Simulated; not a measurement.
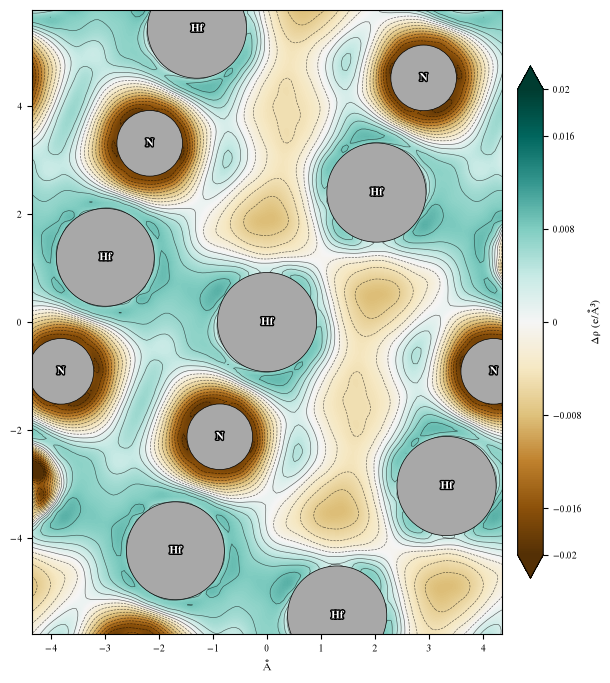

Hf$_{3}$N$_{2}$. Difference of the valence pseudo-densities of two functionals at the same geometry, on the (101̄) plane of the calculation cell: one of PBE and r2SCAN less the other.

Both computed with an electronic-structure code (plane waves, PAW), on the same k-point mesh. Grey discs cover the atomic cores.

```yaml
crystal:
  lattice:
    - [3.22553, 0.00000, 0.00000]
    - [-1.61276, 0.93113, 7.79565]
    - [1.61276, -2.79339, 0.00000]
  atoms:
    - { symbol: Hf, position: [0.77929, 0.33786, 0.77929] }
    - { symbol: Hf, position: [0.22071, 0.66214, 0.22071] }
    - { symbol: Hf, position: [0.00000, 0.00000, 0.00000] }
    - { symbol: N, position: [0.61149, 0.83448, 0.61149] }
    - { symbol: N, position: [0.38851, 0.16552, 0.38851] }
```

Which was subtracted from which, and what does the map show?

Answer. It is PBE less r2SCAN. Against r2SCAN, PBE gives more density around Hf (+0.005 e/Å³ on average at 1.2 Å from the nucleus), less density around N (−0.015 e/Å³ on average at 0.8 Å from the nucleus), less density in the space between the atoms (−0.003 e/Å³ on average) and a change of +0.008 e/Å³ at the midpoint of Hf–Hf.

Wall time of the runs with 5 atoms in the input: PBE cell relaxation, 2.3 min on 2 threads of AMD EPYC 7R43 (Zen 3); r2SCAN single point, 6 min on one thread of Intel Xeon Platinum 8259CL (Skylake/Cascade Lake). The times give a sense of scale, and aren't a controlled comparison. The hosts were shared, so the times are rough. The program was a development build.
